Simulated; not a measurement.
Cs$_{2}$CdCl$_{4}$

```
CELL_PARAMETERS angstrom
5.29484 0.00000 0.00000
0.00000 5.29484 0.00000
0.00000 0.00000 16.99179
ATOMIC_POSITIONS crystal
Cs 0.50000 0.50000 0.14300
Cs 0.00000 0.00000 0.64300
Cs 0.00000 0.00000 0.35700
Cs 0.50000 0.50000 0.85700
Cd 0.00000 0.00000 0.00000
Cd 0.50000 0.50000 0.50000
Cl 0.50000 0.00000 0.00000
Cl 0.00000 0.50000 0.50000
Cl 0.00000 0.50000 0.00000
Cl 0.50000 0.00000 0.50000
Cl 0.50000 0.50000 0.35100
Cl 0.00000 0.00000 0.85100
Cl 0.00000 0.00000 0.14900
Cl 0.50000 0.50000 0.64900
```

Space group I4/mmm; not relaxed (largest force 0.5 eV/Å).

The calculation used Kohn-Sham DFT of a periodic cell, PBE, built-in PAW.

Core electrons are frozen (PAW), and the valence fields are smoothed inside the atomic spheres.

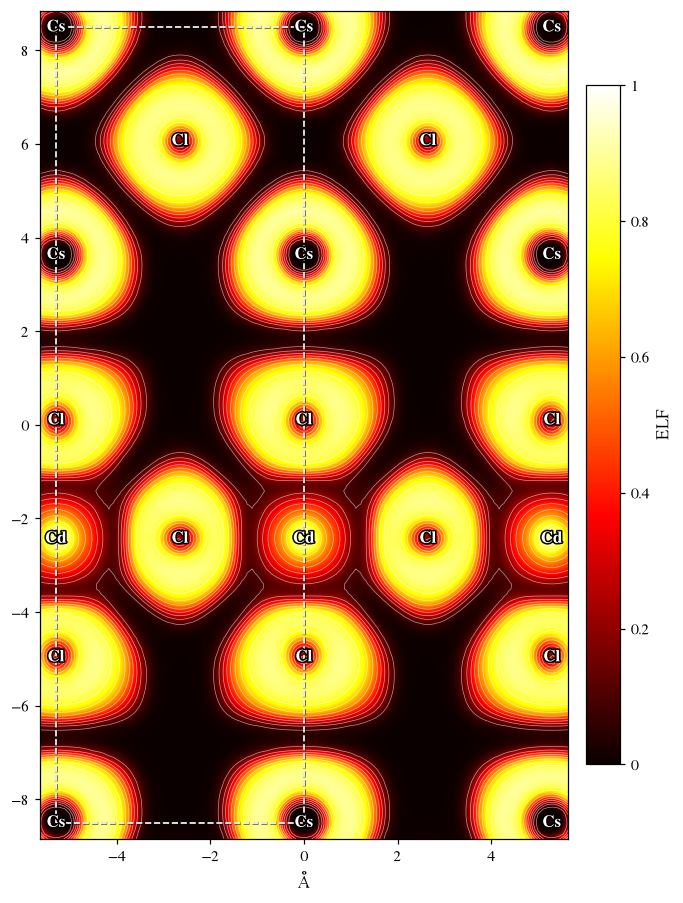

Figure 1. Electron localisation function on the (100) plane of the conventional cell.

Q: What does the map show?

A: The section cuts through Cs, Cd and Cl sites.
Cd–Cl (2.53 Å): the ELF peaks at about 0.85 in the valence shell of Cl, 0.8 Å from its nucleus, and drops to about 0.15 between the two atoms (no shared electron pair shows on this line).
Cs–Cl (3.53 Å): the ELF is about 0.05 at the midpoint: a largely ionic contact.
Cd–Cl (2.65 Å): the ELF peaks at about 0.85 in the valence shell of Cl, 0.8 Å from its nucleus, and drops to about 0.10 between the two atoms (no localised pair shows between them).
Cs–Cl (3.59 Å): the ELF is about 0.05 at the midpoint; an ionic contact with no shared pair.
The features right at Cs and Cd lie inside the PAW spheres, where the map follows smoothed inner orbitals and isn't to be read closely.

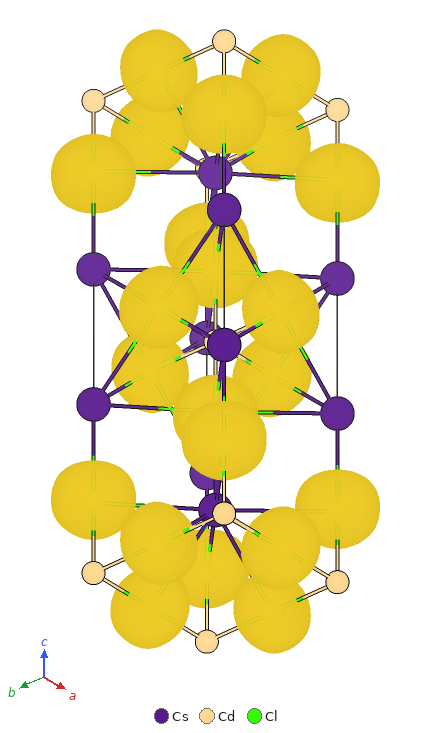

Figure 2. Isosurface of the ELF at 0.7 (yellow), seen at an oblique angle. Only the valence region is drawn (cores and ρ < 0.01 e/Å³ removed). Sticks mark near contacts.

Q: Where are the electrons localised?

A: At this value the surface marks out eight regions wrapped around Cl (the valence shell of each), counted in one cell of 14 atoms. Regions shared between cells count once.

Q: Does the calculation make it a metal, or give it a gap?

A: It is gapped, with a Kohn–Sham gap of 3.4 eV at the computed k-points, an upper bound to the gap of this method.

Run time: the PBE single point behind this (7 atoms in its input) needed 16 s on 4 threads of Arm Neoverse N1, with a peak memory of 0.85 GiB. Launch command: `dft run input.yaml --threads 4 --pin off --max-ram 10240MiB --backend cpu --events-out ev --progress --plain --runs-dir out`. The host was shared with other jobs. The program was a development build.
